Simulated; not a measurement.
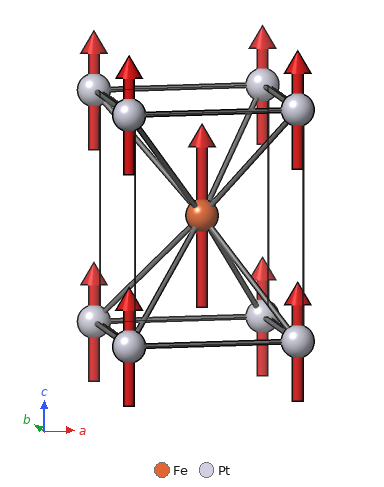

Crystal structure, ball-and-stick style, seen slightly off an axis. Thin lines show the simulation cell, with boundary atoms drawn in all their periodic places. Arrows are the site magnetic moments above 0.25 μB; longer means larger, and red and blue are up and down (without spin-orbit coupling the axis itself is arbitrary).

This is the state reached for FePt. Computational set-up: unnamed code, DFT PBEsol, scalar-relativistic, plane waves, PAW, a kinetic-energy cutoff of 420 eV, 18×18×14 k-mesh, Gaussian smearing of 0.15 eV, collinear spins.

### Name the magnetic order and give the moments.

Ferromagnetic (within this cell). Site moments: 1 Fe +2.9 μB and 1 Pt +0.4 μB. The net spin moment of the whole cell is 3.3 μB.

The cell started as a structure as deposited in the Crystallography Open Database. The cell was then strained or its atoms displaced on purpose. A calculation with the program used it as input.

At this level of theory the run's own cell isn't at rest (stretched, at -4 GPa), so its distances can differ from those at equilibrium, the more so the softer the solid, and its magnetic state may change on relaxation.

Cost: the PBEsol single point behind this (2 atoms in its input) needed 72 s of wall time on one thread of Intel Xeon 6975P-C (Granite Rapids), with a peak memory of 1.2 GiB. The command was `dft run input.yaml --threads 1 --pin off --max-ram 2560MiB --backend cpu --events-out ev --progress --plain --runs-dir out`. The host was shared with other jobs. The program was a development build.
